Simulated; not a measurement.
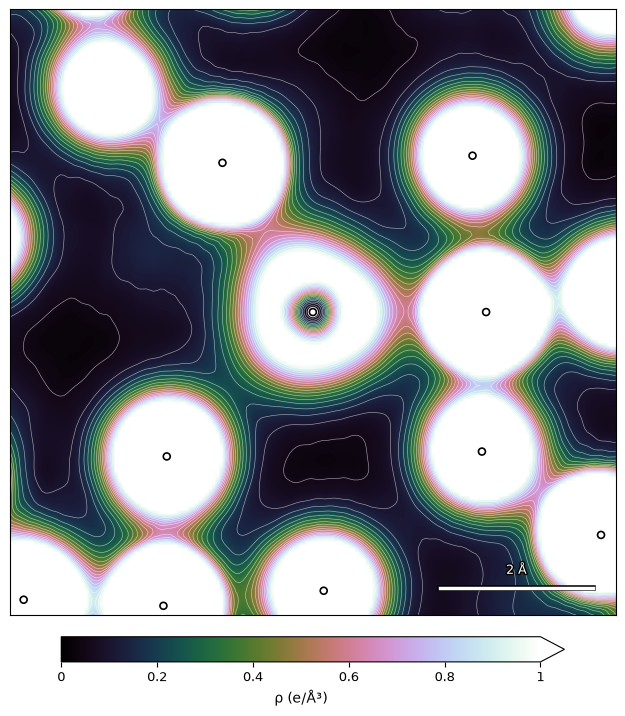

A point defect in TiO2, in a 48-site supercell (relaxed): valence pseudo-density, on a plane through the defect site (centre) and two of its neighbours; periodic copies of the defect may show near the edges. Circles mark nuclei.

Host space group Pbcn; k mesh 2×2×2, Gaussian smearing of 0.05 eV; spin-polarised. Periodic copies of the defect are only 8.7 Å apart, so its states may overlap. The defect started at one place with small seeded moments; other sites and spin states weren't tried.

Computed with an electronic-structure code, DFT PBE, scalar-relativistic, plane waves, PAW.

Which defect is it: S on an oxygen site, a titanium vacancy or an oxygen vacancy?

S on an oxygen site: the site holds an atom whose density differs from that of its host twins. Counted by group, the number of valence electrons is unchanged (the map also holds the semicore shells that the PAW files keep).

Run times: 4 min (neutral defect) and 11 s (perfect supercell), on 4 threads of AMD EPYC 7R43 64-Core Processor (Zen 3) (shared host).
